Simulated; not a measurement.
## TiSi15O32 (charge −1): geometry relaxation (part 2 of 5)

Continued. System: TiSi15O32 (defect cell, 48 atoms in the cell, total charge −1). Method: DFT PBE, scalar-relativistic, plane waves, PAW, spin-polarised; cutoff 420 eV, 2×2×2 k-mesh, Gaussian smearing of 0.01 eV, collinear spins. The structure derives from a Materials Project entry. It belongs to a series of runs on one base structure; here: Ti on a Si site (a), charge -1, atoms relaxed at the host's cell.

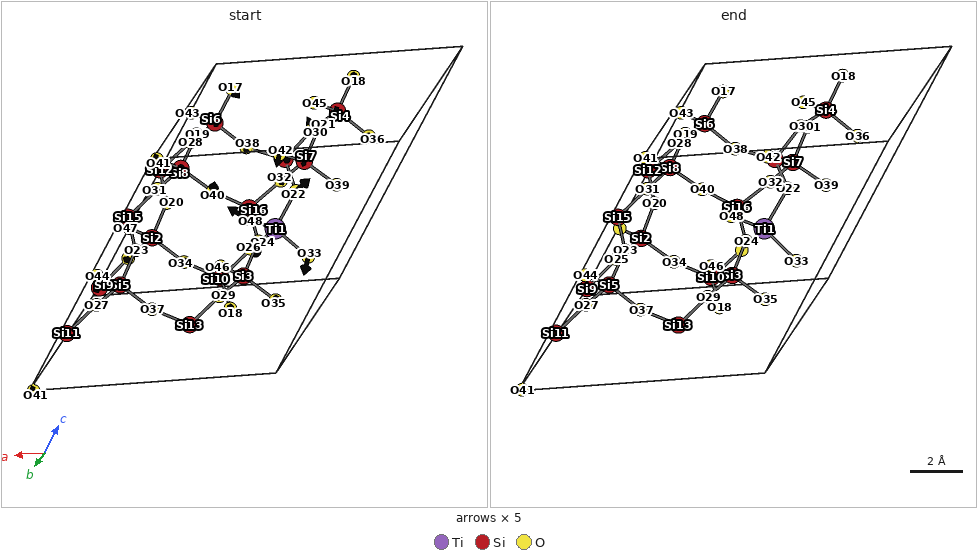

Fig. 1: Before (left) and after (right) the relaxation, at one scale (ball-and-stick view of the cell of the calculation (origin shifted), seen at an oblique angle). The black arrows give the displacements, magnified 5 times. The largest moves, 0.18 Å, are those of O22, O26, O33 and O48. By element the largest moves are O 0.18 Å, Si 0.07 Å. Ti stays in place. The cell doesn't change. Among the contacts that change: Ti1–O22 1.807 → 1.910 Å, Si10–O26 1.628 → 1.596 Å, Si10–O18 1.630 → 1.644 Å, Si10–O34 1.624 → 1.637 Å. Among the angles that change: Ti1–O48–Si16 136.6° → 128.7°, Si6–O17–Si9 141.4° → 136.6°, O24–Si16–O48 110.8° → 114.4°. Over 8 geometry steps the energy falls by 10.1 meV per atom. Largest force component: 1.9 eV/Å at the start, 0.012 eV/Å at the end. The line search rejected the trial step at point 4 (counted from 0) and went back. (Atoms are counted from 1 in the order of the input.)

```
SCF converged after 8 iterations
Magnetization: 1.0000 μB (133.0000 up, 132.0000 down)
Absolute magnetization: 1.0758 μB (∫|ρ↑−ρ↓|, with the PAW one-centre terms)
Spin contamination: 0.0021 ħ² per cell (⟨S²⟩ above its minimum at these occupations)
Per-site moments (μB) at R_I (Å): [(0.6596626862665198, 0.7876712864378935), (5.0889914642563795e-5, 0.6663635306634259), (5.088991464252098e-5, 0.6663635306634254), (7.000328573618641e-5, 0.6688341243337984), (5.1389875627143036e-6, 0.669790883290487), (7.000328573620019e-5, 0.6688341243337984), (7.000328573617275e-5, 0.6688341243337986), (7.000328573617894e-5, 0.6688341243337981), (0.001726061098270298, 0.6582176724354416), (0.0017260610982702898, 0.6582176724354403), (1.4852402169001305e-5, 0.6679210326141193), (1.4852402169055688e-5, 0.6679210326141197), (1.4852402168964041e-5, 0.6679210326141191), (0.001726061098270304, 0.6582176724354403), (1.4852402168988871e-5, 0.6679210326141198), (0.001726061098270299, 0.6582176724354404), (-0.00034272310454685286, 0.6703149808888031), (0.00013711086663731003, 0.6688341243337984), (5.7401941676479904e-5, 0.6702163070092141), (3.6669509616546056e-5, 0.6679210326141197), (9.436141816868361e-5, 0.669499525981839), (0.0031852028006543152, 0.6582176724354403), (1.4332875048842404e-5, 0.6697908832904877), (7.30856532470312e-5, 0.6663635306634258), (7.308565324689513e-5, 0.6663635306634259), (0.0031852028006542576, 0.6582176724354403), (1.4332875048728263e-5, 0.6697908832904875), (5.740194167639095e-5, 0.6702163070092158), (3.666950961646209e-5, 0.6679210326141191), (-0.0003427231045468757, 0.6703149808888039), (9.436141816856743e-5, 0.6694995259818382), (0.00013711086663721993, 0.6688341243337986), (0.0031852028006543642, 0.6582176724354416), (7.308565324701537e-5, 0.6663635306634259), (3.666950961656111e-5, 0.6679210326141193), (9.436141816865481e-5, 0.6694995259818386), (1.433287504878214e-5, 0.669790883290487), (0.00013711086663729545, 0.6688341243337984), (5.7401941676452433e-5, 0.6702163070092156), (-0.00034272310454683296, 0.6703149808888046), (0.00013711086663722403, 0.6688341243337981), (-0.0003427231045469939, 0.6703149808888036), (9.436141816862432e-5, 0.6694995259818391), (1.4332875048718062e-5, 0.669790883290487), (5.7401941676443224e-5, 0.6702163070092156), (7.308565324688289e-5, 0.6663635306634254), (3.666950961650444e-5, 0.6679210326141198), (0.003185202800654289, 0.6582176724354404)]
Free energy (F): -30244.153014 eV
Harris-Foulkes:  -30244.153014 eV  (|F-HF|=1.41e-9)
Internal energy: -30244.153014 eV  (E = F + TS)
E sigma→0 (E₀):  -30244.153014 eV
Entropy (-TS):   -0.000000 eV (-0.000 meV/atom)
Fermi energy:    6.334744 eV
--- Per-component energies (eV) ---
  E_band       = -1755.230775
  E_kinetic    = 6656.724089
  E_local      = -20345.143215  (includes V_loc(G=0)·N_el)
  E_nonlocal   = 1906.219010
  E_hartree    = 7644.001088
  E_xc         = -3312.971895
  E_vxc        = -3871.304253  (∫ρ·V_xc dr)
  E_paw        = -13831.343187  (= ΣΔE_a)
  E_vpaw       = -1389.813864  (= ΣTr[D̂ρ^β])
  E_aug_tail   = 0.082684  (compensation charges beyond the density's cutoff)
  E_ewald      = -8961.721589
  E_smearing   = -0.000000  (= −TS)
  E_closure    = 0.000000  (closes the sum)
  E_deformation_potential = -9.847418  (in the stress; not in F)
  Σ components = -30244.153014   (vs F -30244.153014, Δ=0.00e0)
--- Forces (eV/Å), atoms counted from 1 ---
  atom   1  Ti     0.00000000     0.00000000     0.00000000
  atom   2  Si    -0.00000000    -0.00000000    -0.00573526
  atom   3  Si     0.00000000     0.00000000     0.00573526
  atom   4  Si     0.00155895     0.00663907    -0.00490272
  atom   5  Si     0.00000000    -0.00000000     0.00000000
  atom   6  Si     0.00663907    -0.00155895     0.00490272
  atom   7  Si    -0.00663907     0.00155895     0.00490272
  atom   8  Si    -0.00155895    -0.00663907    -0.00490272
  atom   9  Si     0.00663360     0.00092348     0.00261463
  atom  10  Si    -0.00663360    -0.00092348     0.00261463
  atom  11  Si     0.00359411    -0.00491820     0.00316549
  atom  12  Si     0.00491820     0.00359411    -0.00316549
  atom  13  Si    -0.00359411     0.00491820     0.00316549
  atom  14  Si    -0.00092348     0.00663360    -0.00261463
  atom  15  Si    -0.00491820    -0.00359411    -0.00316549
  atom  16  Si     0.00092348    -0.00663360    -0.00261463
  atom  17  O     -0.00315174    -0.00199840    -0.01117530
  atom  18  O     -0.01193904     0.00149424    -0.00238230
  atom  19  O      0.00321304    -0.00197498     0.00479960
  atom  20  O     -0.00615352    -0.00067884     0.00267830
  atom  21  O      0.00546768    -0.00655706    -0.00371793
  atom  22  O      0.00919026    -0.00212528     0.00299548
  atom  23  O      0.00151914     0.00215506     0.00090510
  atom  24  O      0.00904610     0.00481895    -0.00030466
  atom  25  O     -0.00481895     0.00904610     0.00030466
  atom  26  O      0.00212528     0.00919026    -0.00299548
  atom  27  O     -0.00215506     0.00151914    -0.00090510
  atom  28  O      0.00197498     0.00321304    -0.00479960
  atom  29  O      0.00067884    -0.00615352    -0.00267830
  atom  30  O      0.00199840    -0.00315174     0.01117530
  atom  31  O      0.00655706     0.00546768     0.00371793
  atom  32  O     -0.00149424    -0.01193904     0.00238230
  atom  33  O     -0.00212528    -0.00919026    -0.00299548
  atom  34  O      0.00481895    -0.00904610     0.00030466
  atom  35  O     -0.00067884     0.00615352    -0.00267830
  atom  36  O     -0.00655706    -0.00546768     0.00371793
  atom  37  O      0.00215506    -0.00151914    -0.00090510
  atom  38  O      0.00149424     0.01193904     0.00238230
  atom  39  O     -0.00197498    -0.00321304    -0.00479960
  atom  40  O     -0.00199840     0.00315174     0.01117530
  atom  41  O      0.01193904    -0.00149424    -0.00238230
  atom  42  O      0.00315174     0.00199840    -0.01117530
  atom  43  O     -0.00546768     0.00655706    -0.00371793
  atom  44  O     -0.00151914    -0.00215506     0.00090510
  atom  45  O     -0.00321304     0.00197498     0.00479960
  atom  46  O     -0.00904610    -0.00481895    -0.00030466
  atom  47  O      0.00615352     0.00067884     0.00267830
  atom  48  O     -0.00919026     0.00212528     0.00299548
  max |Σ_I F_I| component: 1.39e-17 eV/Å
--- Charged-cell corrections in eV (Makov–Payne, q = -1.000 e, ε = [3.880, 3.880, 4.091]) ---
  F (periodic)     = -30244.153014  (uncorrected; the corrections below are reported, never added to it)
  E_corr1          = +0.580927  (monopole, q²α_M/2ε̄L, of the cell on which ε is isotropic)
  F Makov-Payne    = -30243.572087  (F + E_corr1; no measured alignment; for a localised charge, not one spread in a band: unchecked)
  no potential alignment in this run, which stands beside a crystal: run the host's input off dft write-host-input, and read the two finished runs by dft place-levels (neither reads a slab, a wire or a sheet, whose cell leaves a vacuum)
--- Band table (eV; the first three rows and the last of 8) ---
  k-point 0 ↑: bands = ["-52.4489", "-29.0524", "-28.7336", "-28.7336", "-18.5111", "-18.0732", "-18.0581", "-18.0581", "-17.9383", "-17.5962", "-17.5961", "-17.5147", "-17.5147", "-17.4932", "-17.2745", "-16.9966", "-16.9944", "-16.9944", "-16.6593", "-16.6593", "-16.6386", "-16.5873", "-16.5760", "-16.5760", "-16.4776", "-16.4427", "-16.4427", "-16.4354", "-16.3805", "-16.3030", "-16.2896", "-16.2896", "-15.1031", "-14.8709", "-14.8709", "-14.8551", "-8.5194", "-7.6261", "-7.5142", "-7.5142",
      "-7.1388", "-6.5525", "-6.4661", "-6.3684", "-6.3684", "-6.2620", "-5.7266", "-5.2443", "-5.2443", "-5.2100", "-4.8761", "-4.8761", "-4.6743", "-4.6221", "-4.5352", "-4.5352", "-4.5201", "-4.3890", "-4.3656", "-4.3656", "-4.2908", "-4.0635", "-4.0635", "-3.9739", "-2.5749", "-2.4661", "-2.4661", "-2.4644", "-2.2034", "-2.1507", "-2.1507", "-2.1301", "-1.9951", "-1.8910", "-1.8609", "-1.8433", "-1.8433", "-1.7531", "-1.6319", "-1.6028",
      "-1.6028", "-1.5736", "-1.5039", "-1.4620", "-1.4620", "-1.4154", "-1.3879", "-1.3850", "-1.3850", "-1.3515", "-1.1720", "-1.1720", "-1.0877", "-1.0007", "-0.9892", "-0.9415", "-0.8981", "-0.8981", "-0.7650", "-0.7650", "-0.7612", "-0.7211", "-0.6961", "-0.5302", "-0.3858", "-0.3858", "-0.2838", "-0.2405", "-0.2405", "-0.2293", "-0.1824", "-0.1245", "-0.0036", "-0.0036", "0.1085", "0.1361", "0.1361", "0.1771", "0.2684", "0.2952",
      "0.2952", "0.4435", "0.5207", "0.5387", "0.5745", "0.5745", "0.6438", "0.6438", "0.8246", "0.8536", "1.1316", "1.1316", "6.3041", "6.3639", "6.6089", "7.5102", "7.5102", "7.8222", "8.6079", "8.6079", "8.6201", "8.7348", "9.2766", "9.2940", "9.4283", "9.4283", "9.4714", "9.4736", "9.5688", "9.6524", "9.6524", "9.7003", "9.7092", "10.2399", "10.2399", "10.2494", "10.3537", "10.5504", "10.5504", "10.7117",
      "10.7647", "10.7754", "10.7754", "10.8206", "10.8206", "10.9442", "10.9917", "11.0677", "11.0677", "11.0755", "11.3318", "11.3779", "11.5352", "11.5352", "11.7447", "11.7447", "11.8007", "11.8601", "12.0195", "12.0823", "12.1133", "12.1305"]
  k-point 1 ↑: bands = ["-52.4489", "-29.0524", "-28.7336", "-28.7336", "-18.3540", "-18.2636", "-18.0613", "-18.0613", "-17.9811", "-17.8164", "-17.5950", "-17.5122", "-17.5122", "-17.2482", "-17.0691", "-16.9827", "-16.9827", "-16.8478", "-16.8117", "-16.6647", "-16.6647", "-16.5866", "-16.5758", "-16.5758", "-16.5489", "-16.4776", "-16.4473", "-16.4473", "-16.4172", "-16.3036", "-16.2917", "-16.2917", "-15.0537", "-14.8963", "-14.8710", "-14.8710", "-7.9928", "-7.9167", "-7.4805", "-7.4805",
      "-7.4115", "-7.0111", "-6.5343", "-6.3609", "-6.3609", "-5.8417", "-5.3732", "-5.3732", "-5.3522", "-5.1097", "-5.0413", "-4.7929", "-4.7929", "-4.6346", "-4.6080", "-4.5721", "-4.5721", "-4.3485", "-4.3485", "-4.3481", "-4.1711", "-4.0948", "-4.0948", "-4.0062", "-2.6008", "-2.5060", "-2.4692", "-2.4692", "-2.2528", "-2.1175", "-2.1175", "-2.0606", "-2.0123", "-1.9507", "-1.9507", "-1.7406", "-1.7396", "-1.6923", "-1.6710", "-1.6475",
      "-1.6475", "-1.5787", "-1.5461", "-1.4037", "-1.3578", "-1.3385", "-1.3385", "-1.2904", "-1.2339", "-1.2339", "-1.1821", "-1.1044", "-1.1044", "-1.1015", "-1.0631", "-0.9858", "-0.8677", "-0.8677", "-0.7091", "-0.7091", "-0.6560", "-0.6438", "-0.5953", "-0.4343", "-0.4343", "-0.3280", "-0.2846", "-0.2423", "-0.2163", "-0.2163", "-0.2146", "-0.1690", "-0.0828", "-0.0543", "-0.0543", "0.0521", "0.0521", "0.1152", "0.2197", "0.3101",
      "0.3101", "0.4285", "0.4329", "0.4329", "0.4965", "0.5128", "0.6629", "0.6629", "0.7880", "0.8100", "1.1223", "1.1223", "6.3018", "6.5985", "7.4242", "7.4907", "7.5555", "7.5555", "7.8748", "8.3552", "8.3552", "8.4222", "8.4761", "9.6235", "9.6345", "9.7784", "9.7784", "9.7895", "9.9146", "9.9768", "9.9768", "9.9878", "10.0017", "10.1206", "10.1206", "10.2698", "10.3828", "10.3828", "10.4066", "10.6091",
      "10.6921", "10.7051", "10.7236", "10.7236", "10.8360", "10.8360", "10.9090", "11.1290", "11.1290", "11.1987", "11.2402", "11.4633", "11.5003", "11.5166", "11.5166", "11.6422", "11.6895", "11.6895", "11.8010", "11.8841", "11.8841", "11.9084"]
  k-point 2 ↑: bands = ["-52.4489", "-29.0524", "-28.7336", "-28.7336", "-18.4141", "-18.2405", "-18.0187", "-18.0106", "-17.9510", "-17.7941", "-17.7914", "-17.4377", "-17.2969", "-17.2932", "-17.2444", "-17.0547", "-17.0377", "-16.8339", "-16.7471", "-16.6644", "-16.6495", "-16.5870", "-16.5764", "-16.5747", "-16.5093", "-16.4894", "-16.4574", "-16.4345", "-16.3913", "-16.3030", "-16.2916", "-16.2906", "-15.0723", "-14.8917", "-14.8708", "-14.8603", "-8.2302", "-7.9163", "-7.3905", "-7.3773",
      "-7.1739", "-7.0044", "-6.9476", "-6.2201", "-5.8471", "-5.8070", "-5.7541", "-5.6136", "-5.4724", "-5.1038", "-4.9160", "-4.8107", "-4.7066", "-4.5689", "-4.5447", "-4.5225", "-4.4557", "-4.4070", "-4.3948", "-4.3305", "-4.2541", "-4.0930", "-4.0683", "-4.0462", "-2.5855", "-2.5123", "-2.4485", "-2.4253", "-2.2386", "-2.1757", "-2.1410", "-2.0172", "-1.9565", "-1.9293", "-1.9209", "-1.8589", "-1.8393", "-1.7630", "-1.7224", "-1.6127",
      "-1.5561", "-1.5334", "-1.5200", "-1.4721", "-1.4404", "-1.3982", "-1.3857", "-1.3547", "-1.3099", "-1.2101", "-1.1379", "-1.1159", "-1.0748", "-1.0416", "-0.9977", "-0.9158", "-0.8716", "-0.8400", "-0.7750", "-0.7481", "-0.7008", "-0.6732", "-0.6474", "-0.4888", "-0.4361", "-0.4269", "-0.3641", "-0.2844", "-0.2723", "-0.1863", "-0.1584", "-0.1506", "-0.0835", "0.0114", "0.0454", "0.1093", "0.1530", "0.2035", "0.2245", "0.2520",
      "0.3305", "0.4176", "0.4552", "0.4874", "0.5323", "0.5714", "0.6426", "0.6512", "0.8099", "0.8644", "1.0962", "1.1276", "6.3021", "6.6015", "7.1280", "7.2886", "7.5512", "7.5867", "7.8526", "8.7645", "8.7737", "8.8067", "8.8938", "8.9672", "9.0877", "9.6729", "9.8018", "9.8062", "9.8748", "9.9321", "9.9686", "9.9789", "10.0098", "10.0714", "10.1347", "10.2079", "10.2640", "10.2888", "10.3423", "10.4431",
      "10.5642", "10.6170", "10.6562", "10.7632", "10.8005", "10.8777", "10.9395", "11.0853", "11.1884", "11.2181", "11.3005", "11.3670", "11.4308", "11.5065", "11.6033", "11.6437", "11.8200", "11.8534", "11.9039", "11.9742", "12.0122", "12.1177"]
```

Time and hardware: the PBE relaxation behind this (48 atoms in its input) took 6.8 min on 4 threads of Arm Neoverse V1, with a peak memory of 3 GiB. Command: `dft run input.yaml --threads 4 --pin off --max-ram 10240MiB --backend cpu --events-out ev --progress --plain --runs-dir out`. The machine was shared with other jobs. The program was a development build.
